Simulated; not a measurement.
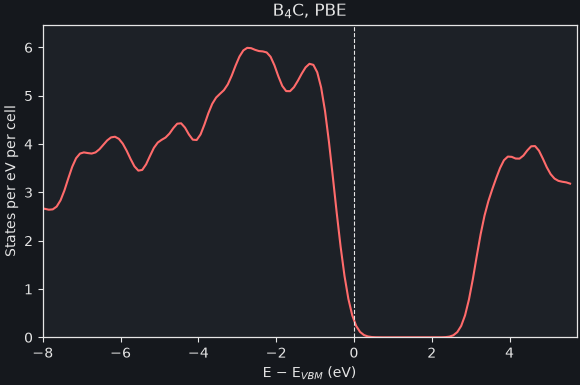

Density of states. Energies are counted from the top of the valence band. The DOS curve is built from the levels of the k mesh with Gaussians 0.55 eV wide, which also blur the band edges; ripples of that width can come from the mesh.

System: B4C, space group Cm (No. 8), 15 atoms in the primitive cell, relaxed with r2SCAN.

```cif
data_structure
_symmetry_space_group_name_H-M 'P 1'
_symmetry_Int_Tables_number 1
_cell_length_a 5.1940
_cell_length_b 5.1940
_cell_length_c 5.0450
_cell_angle_alpha 113.951
_cell_angle_beta 113.951
_cell_angle_gamma 65.170
_cell_volume 108.24
loop_
_atom_site_label
_atom_site_type_symbol
_atom_site_fract_x
_atom_site_fract_y
_atom_site_fract_z
_atom_site_occupancy
B1 B 0.50815 0.50815 0.16254 1
B2 B 0.49771 0.17583 0.51531 1
B3 B 0.50612 0.83101 0.49538 1
B4 B 0.17583 0.49771 0.51531 1
B5 B 0.83101 0.50612 0.49538 1
B6 B 0.69344 0.69344 0.81942 1
B7 B 0.30999 0.30999 0.18815 1
B8 B 0.69679 0.18817 0.30522 1
B9 B 0.30395 0.81746 0.70080 1
B10 B 0.18817 0.69679 0.30522 1
B11 B 0.81746 0.30395 0.70080 1
B12 B 0.99947 0.99947 0.01093 1
C1 C 0.49695 0.49695 0.82498 1
C2 C 0.87578 0.87578 0.11841 1
C3 C 0.12053 0.12053 0.89605 1
```

Method: PBE, built-in PAW set, no spin polarisation, no spin-orbit coupling, 6×6×6 k mesh, 420 eV cutoff.

Is there a gap at the Fermi level, and how wide?

Answer. There is a gap; over the k points computed it is 2.92 eV (indirect; the smallest direct gap on the k mesh is 3.12 eV).

LDA, GGA and most meta-GGA functionals understate gaps. The cell comes from a database of computed structures, and whether it is the stable form of this composition wasn't checked.

Cost: the PBE band structure behind this (15 atoms in its input) needed 15 s on one NVIDIA H100 GPU, with 2 threads of AMD EPYC 7R13 (Zen 3). The host was shared, and the program was a development build.
